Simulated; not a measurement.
# Run report: SrHfO$_{3}$, band-structure calculation (part 2 of 2)

The same run, continued: SrHfO$_{3}$ (10 atoms in the cell); DFT, dielectric-dependent PBE0 (fraction 1/eps_inf of PBE), plane waves, PAW, no spin polarisation; cutoff 420 eV, 4×4×4 k-mesh, fixed occupations. The structure derives from a Materials Project entry. The geometry comes from this level: r2SCAN.

## Output, continued
```
  k-point 1: bands = ["-52.4233", "-52.4214", "-24.6446", "-24.6177", "-20.1844", "-20.1617", "-20.0751", "-20.0627", "-20.0129", "-19.9763", "-8.5893", "-7.9704", "-7.7370", "-7.6102", "-7.2866", "-7.2120", "-5.6145", "-5.5208", "-5.4714", "-5.4125", "-5.2704", "-5.0663", "-2.2724", "-2.2665", "-2.2336", "-2.2299", "-2.2290", "-2.2289", "-2.2289", "-2.2228", "-2.2225", "-2.2218", "-2.2189", "-2.2104", "-2.1404", "-2.1356", "5.1816", "5.6860", "5.8932", "6.5395", "6.6538", "6.8330", "7.0156", "7.6085", "7.7453", "8.0945", "8.1917", "8.3892", "8.4669", "9.0777", "9.2422", "9.3156", "9.3488", "9.6079", "16.0669", "16.9759", "17.2784", "17.8174", "18.1419", "18.5278"]
  k-point 2: bands = ["-52.4227", "-52.4220", "-24.6392", "-24.6237", "-20.1894", "-20.1678", "-20.1657", "-20.0088", "-19.9726", "-19.9654", "-8.6871", "-8.0850", "-7.8443", "-7.6095", "-7.4152", "-7.0709", "-5.4774", "-5.4577", "-5.4154", "-5.3284", "-5.1496", "-4.8998", "-2.2717", "-2.2662", "-2.2605", "-2.2344", "-2.2296", "-2.2279", "-2.2264", "-2.2261", "-2.2250", "-2.2237", "-2.2174", "-2.1571", "-2.1377", "-2.1304", "5.1396", "5.4266", "5.4980", "5.6470", "7.2490", "7.5237", "7.5899", "7.6075", "7.7269", "7.7494", "7.7507", "8.0144", "8.3625", "8.5708", "8.7775", "9.2257", "9.2980", "9.6119", "16.2965", "18.0378", "18.0843", "18.1918", "18.5849", "18.8334"]
  k-point 12: bands = ["-52.4232", "-52.4216", "-24.6391", "-24.6239", "-20.1901", "-20.1653", "-20.1653", "-20.0009", "-19.9729", "-19.9729", "-8.7782", "-8.1691", "-7.8421", "-7.3172", "-7.3172", "-7.1465", "-5.5210", "-5.5210", "-5.4159", "-5.2929", "-5.2929", "-4.8969", "-2.2666", "-2.2650", "-2.2650", "-2.2339", "-2.2291", "-2.2280", "-2.2280", "-2.2280", "-2.2228", "-2.2228", "-2.2184", "-2.1583", "-2.1334", "-2.1334", "5.3498", "5.4268", "5.4955", "5.7371", "7.2026", "7.2026", "7.5602", "7.6537", "7.6537", "7.7780", "7.7780", "8.3386", "8.4732", "8.4732", "8.6510", "9.4320", "9.4695", "9.4695", "16.6844", "17.8884", "17.8884", "18.3742", "18.3780", "18.6916"]
```

## File rho_z.tsv
```
# z_ang	rho[e/angstrom^3]
# format = dft-planar-average/11
# lattice	-2.871282615	2.871282615	4.147097053
# lattice	2.871282615	-2.871282615	4.147097053
# lattice	2.871282615	2.871282615	-4.147097053
# sites	10
# site	38	2.871282615	0.000000000	2.073548526
# site	38	0.000000000	2.871282615	2.073548526
# site	72	0.000000000	0.000000000	4.147097053
# site	72	0.000000000	0.000000000	0.000000000
# site	8	1.124690957	3.995973572	0.000000000
# site	8	1.746591659	1.124690957	0.000000000
# site	8	1.124690957	1.746591659	4.147097053
# site	8	1.746591659	-1.124690957	4.147097053
# site	8	0.000000000	0.000000000	6.220645579
# site	8	0.000000000	0.000000000	2.073548526
0.000000	2.221792e0
0.145101	2.144095e0
0.290202	1.927632e0
0.435303	1.617646e0
0.580405	1.274444e0
0.725506	9.537984e-1
0.870607	6.901033e-1
1.015708	4.928991e-1
1.160809	3.566478e-1
1.305910	2.719020e-1
1.451011	2.299046e-1
1.596112	2.233671e-1
1.741214	2.469874e-1
1.886315	2.971752e-1
2.031416	3.706777e-1
2.176517	4.623825e-1
2.321618	5.626045e-1
2.466719	6.569403e-1
2.611820	7.311557e-1
2.756922	7.768949e-1
2.902023	7.920955e-1
3.047124	7.768949e-1
3.192225	7.311557e-1
3.337326	6.569403e-1
3.482427	5.626045e-1
3.627528	4.623825e-1
3.772629	3.706777e-1
3.917731	2.971752e-1
4.062832	2.469874e-1
4.207933	2.233671e-1
4.353034	2.299046e-1
4.498135	2.719020e-1
4.643236	3.566478e-1
4.788337	4.928991e-1
4.933438	6.901033e-1
5.078540	9.537984e-1
5.223641	1.274444e0
5.368742	1.617646e0
5.513843	1.927632e0
5.658944	2.144095e0
```

## File v_z.tsv
```
# z_ang	v_es[eV]	v_tot[eV]
# format = dft-planar-average/11
# xc	{"exchange":"pbe","correlation":"pbe","exx":{"coeff":0.22709397181106297,"omega":null}}
# density_cutoff_ev	1680
# datasets	Sr=:simpson_from_first_knot:soft:fock:shift=0	Hf=:simpson_from_first_knot:soft:fock:shift=0	O=:simpson_from_first_knot:soft:fock:shift=0
# lattice	-2.871282615	2.871282615	4.147097053
# lattice	2.871282615	-2.871282615	4.147097053
# lattice	2.871282615	2.871282615	-4.147097053
# sites	10
# site	38	2.871282615	0.000000000	2.073548526
# site	38	0.000000000	2.871282615	2.073548526
# site	72	0.000000000	0.000000000	4.147097053
# site	72	0.000000000	0.000000000	0.000000000
# site	8	1.124690957	3.995973572	0.000000000
# site	8	1.746591659	1.124690957	0.000000000
# site	8	1.124690957	1.746591659	4.147097053
# site	8	1.746591659	-1.124690957	4.147097053
# site	8	0.000000000	0.000000000	6.220645579
# site	8	0.000000000	0.000000000	2.073548526
0.000000	2.115897e0	-9.083738e0
0.145101	2.298201e0	-8.808371e0
0.290202	2.801075e0	-8.027987e0
0.435303	3.524345e0	-6.871636e0
0.580405	4.474846e0	-5.384297e0
0.725506	5.743036e0	-3.519934e0
0.870607	7.237881e0	-1.422857e0
1.015708	8.658777e0	5.538336e-1
1.160809	9.768433e0	2.132921e0
1.305910	1.062415e1	3.306962e0
1.451011	1.122665e1	4.034759e0
1.596112	1.144518e1	4.229389e0
1.741214	1.115086e1	3.802971e0
1.886315	1.023181e1	2.636810e0
2.031416	8.549844e0	6.195090e-1
2.176517	6.265721e0	-2.034731e0
2.321618	3.763677e0	-4.902609e0
2.466719	1.362343e0	-7.621069e0
2.611820	-6.443667e-1	-9.883628e0
2.756922	-1.977959e0	-1.142110e1
2.902023	-2.443062e0	-1.197409e1
3.047124	-1.977959e0	-1.142110e1
3.192225	-6.443667e-1	-9.883628e0
3.337326	1.362343e0	-7.621069e0
3.482427	3.763677e0	-4.902609e0
3.627528	6.265721e0	-2.034731e0
3.772629	8.549844e0	6.195090e-1
3.917731	1.023181e1	2.636810e0
4.062832	1.115086e1	3.802971e0
4.207933	1.144518e1	4.229389e0
4.353034	1.122665e1	4.034759e0
4.498135	1.062415e1	3.306962e0
4.643236	9.768433e0	2.132921e0
4.788337	8.658777e0	5.538336e-1
4.933438	7.237881e0	-1.422857e0
5.078540	5.743036e0	-3.519934e0
5.223641	4.474846e0	-5.384297e0
5.368742	3.524345e0	-6.871636e0
5.513843	2.801075e0	-8.027987e0
5.658944	2.298201e0	-8.808371e0
```

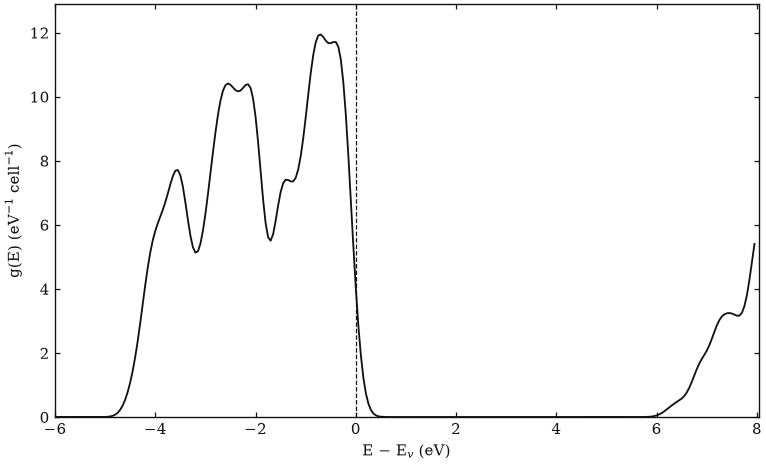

Fig. 1: Density of states (the curve is built from the levels of the k mesh with Gaussians 0.4 eV wide, which also blur the band edges), with energies from the valence-band top. There is a gap of 6.27 eV on the k-point mesh. Small ripples come from the finite k-point mesh.

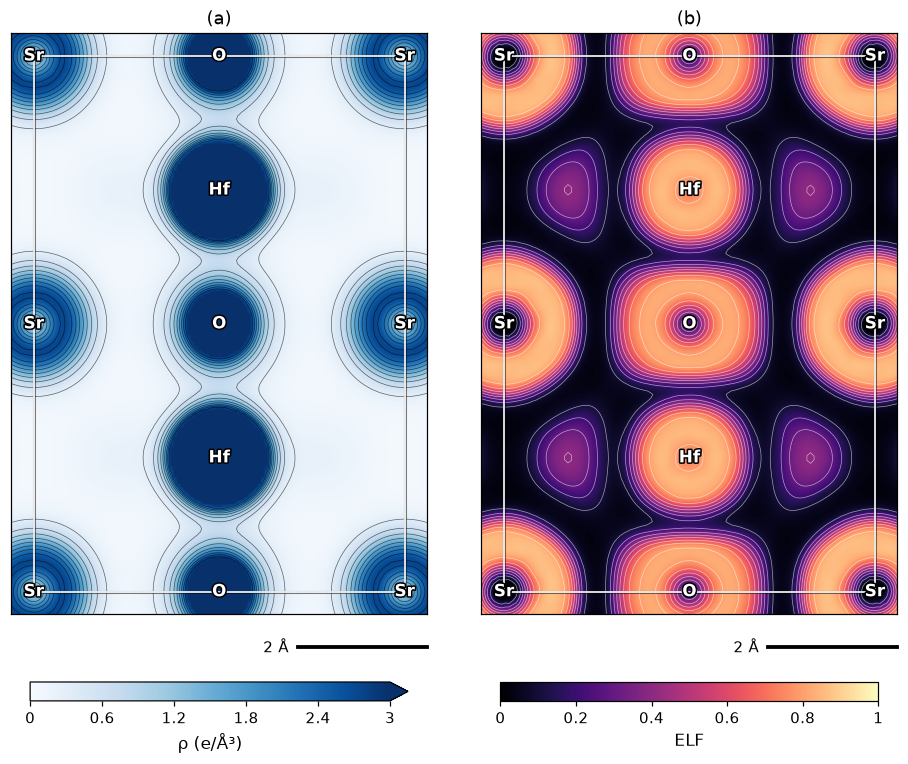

Fig. 2: (a) valence electron density; (b) ELF on the (010) plane of the conventional cell. The section cuts through Sr, Hf and O sites. Hf–O (2.07 Å): ρ at the midpoint is about 0.78 e/Å³; the ELF peaks at about 0.85 in the valence shell of O, 0.6 Å from its nucleus, and drops to about 0.15 between the two atoms. Sr–O (2.87 Å): ρ at the midpoint is about 0.12 e/Å³; the ELF is about 0.05 at the midpoint, as expected for ionic bonding with no shared pair. Away from the nuclei the density in this plane falls to 0.06 e/Å³ at its lowest. The strong features right at Sr and Hf lie inside the PAW spheres (semicore, d or f shells) and say nothing about bonding. In a PAW calculation such maps are meaningful between the atoms, not at the nuclei.

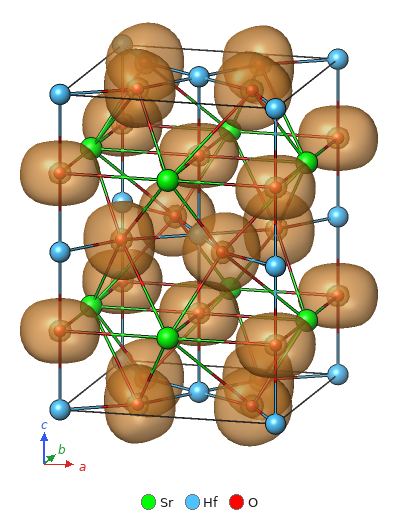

Fig. 3: Isosurface of the ELF at 0.6 (orange), seen slightly off an axis. Core shells and regions of very low density are left out. Sticks mark near contacts. The outline is the cell set on symmetry axes. Profiles from the grid: Hf–O (2.07 Å): the ELF peaks at about 0.85 in the valence shell of O, 0.6 Å from its nucleus, and drops to about 0.15 between the two atoms.

The run was set up as follows.

## The input
```yaml
crystal:
  lattice:
    - [-2.8712826152, 2.8712826152, 4.1470970527]
    - [2.8712826152, -2.8712826152, 4.1470970527]
    - [2.8712826152, 2.8712826152, -4.1470970527]
  atoms:
    - { symbol: Sr, position: [0.25, 0.75, 0.5] }
    - { symbol: Sr, position: [0.75, 0.25, 0.5] }
    - { symbol: Hf, position: [0.5, 0.5, 0.0] }
    - { symbol: Hf, position: [0.0, 0.0, 0.0] }
    - { symbol: O, position: [0.6958516641, 0.1958516641, 0.8917033282] }
    - { symbol: O, position: [0.1958516641, 0.3041483359, 0.5] }
    - { symbol: O, position: [0.8041483359, 0.6958516641, 0.5] }
    - { symbol: O, position: [0.3041483359, 0.8041483359, 0.1082966718] }
    - { symbol: O, position: [0.75, 0.75, 0.0] }
    - { symbol: O, position: [0.25, 0.25, 0.0] }
  host: atoms
kpoints:
  mp_grid: { grid: [4, 4, 4] }
  band_path:
    path:
      - [0.0, 0.0, 0.0]
      - [0.0, 0.0, 0.5]
      - [0.25, 0.25, 0.25]
      - [0.0, 0.5, 0.0]
      - [0.5, 0.5, -0.5]
      - [0.3698404672, 0.6301595328, -0.3698404672]
      - [-0.3698404672, 0.3698404672, 0.3698404672]
      - [-0.2396809343, 0.2396809343, 0.5]
      - [0.5, 0.5, -0.2396809343]
      - [0.0, 0.0, 0.364583]
    npoints: 1
hamiltonian:
  xc:
    exchange: pbe
    correlation: pbe
    exx: { coeff: inverse_dielectric }
scf:
  occupations: { method: fixed }
  n_extra_bands: 6
output:
  forces: true
  stress: true
  eigenvalues: true
  write_density: true
  write_potential: true
  elf: true
  volumetric_format: npy
```

Run as:
```bash
dft run input.yaml --threads 4 --pin off --max-ram 7372MiB --backend cpu --events-out ev --progress --plain --runs-dir out
```

## Results in brief

- outcome: converged
- space group (tolerance 0.01 Å): I4/mcm (140)
- electrons treated: 108
- free energy: −41954.7695 eV
- Fermi energy: 9.612 eV
- gap on the k-point mesh: 6.27 eV
- pressure: 0.40 GPa
- largest force (length of the vector): 0.016 eV/Å
- hardware: 4 threads of Arm Neoverse V2, 256 GiB of memory available, shared host
- wall time: 3.7 min (CPU time 13 min)
- peak memory: 2.6 GiB

The program warns: the exchange loop's threshold is looser than advised for the stress; the SCF threshold is looser than advised for the printed stress. Spin–orbit coupling is left out, which matters for Hf.
